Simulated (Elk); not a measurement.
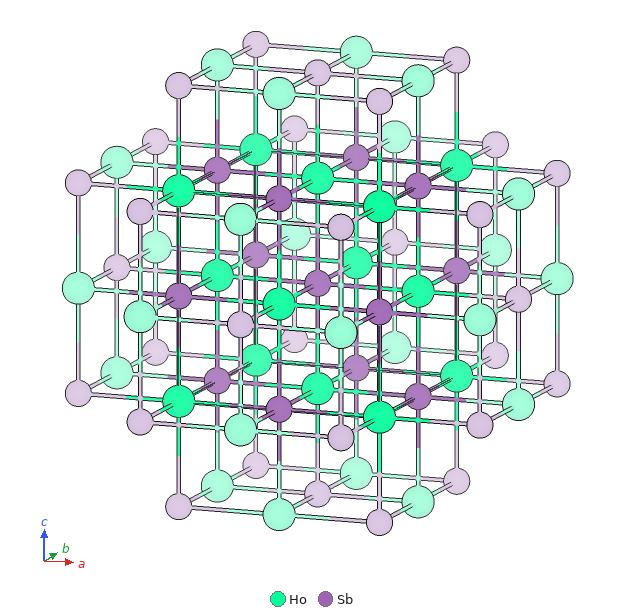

Drawn in the ball-and-stick manner and seen slightly off an axis. Lines trace the edges of the conventional unit cell. The first bonded neighbours in the surrounding cells are also shown, in fainter colours.

- Chemical formula HoSb.
- The atoms follow space group Fm-3m (No. 225); the Bravais lattice is face-centred cubic.
- The prototype is rock salt (NaCl type).
- Cell content: 4 Ho, 4 Sb, that is 4 formula units.
- About every Ho there are six Sb in an octahedral arrangement. Each Sb atom is coordinated by six Ho in an octahedral arrangement.
- The bonds build a three-dimensional framework.

The structure comes from a structure as deposited in the Crystallography Open Database. The cell was then strained or its atoms displaced on purpose. Elk was used for an electronic-structure calculation on it.

Cost: the Elk run behind this (2 atoms in its input) took 3.6 min (wall time) on one thread of Arm Neoverse N1. Command: `OMP_NUM_THREADS=1 elk`. The host was shared with other jobs, which can slow a run.
